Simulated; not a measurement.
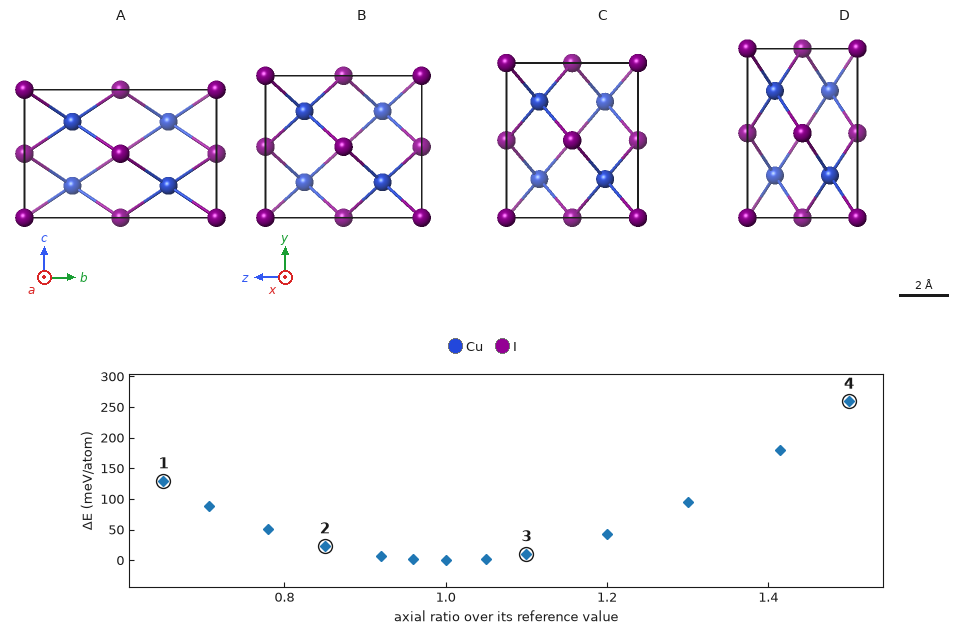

Crystalline CuI (F-43m): the ratio of the cell's length along z to its lengths across, counted as 1 for the reference, is changed at fixed volume (a tetragonal or Bain path), with the atoms kept at their fractional coordinates. x, y and z are the Cartesian axes of the input. The frames are shuffled; the numbered points of the plot belong to them. The picture is a ball-and-stick view of the conventional cell (4 times the calculation's cell), seen along the a axis. Lengths and directions refer to the drawn axes.

Theory: DFT r2SCAN, scalar-relativistic, plane waves, PAW. Set-up: plane-wave cutoff 500 eV; k-point mesh 8 × 8 × 8; occupations gaussian; smearing width 0.05 eV; no spin polarisation. Energies (free energies at the smearing named) are counted from the cell as listed in its source, which wasn't relaxed.

Question: Which frame belongs to which numbered point?

Answer: Point 1 is frame D (the relative ratio 0.65, 129.7 meV/atom); 2 is frame C (the relative ratio 0.85, 23.6 meV/atom); 3 is frame B (the relative ratio 1.10, 10.7 meV/atom); 4 is frame A (the relative ratio 1.50, 259.7 meV/atom). Of the computed points the lowest is at the relative ratio 1.00, 0.0 meV/atom. The end points stand at 129.7 meV/atom (0.65) and 259.7 meV/atom (1.50). The unrelaxed reference is under a pressure of −0.8 GPa. The distortion takes the space group from F-43m to I-4m2. At the relative ratio 1.50 the cell of the drawing goes a 6.063 → 5.297 Å, b 6.063 → 7.945 Å, c 6.063 → 5.297 Å.

Run times: 13 of the runs behind this (r2SCAN single point; inputs of 2 atoms) took 4.9 to 22 s of wall time each (median 14 s), on one thread of virtual AMD Turin (Zen 5). Launch command: `dft run input.yaml --threads 1 --pin off --max-ram 2560MiB --backend cpu --events-out ev --progress --plain --runs-dir out`. The hosts were shared with other jobs. The program was a development build.
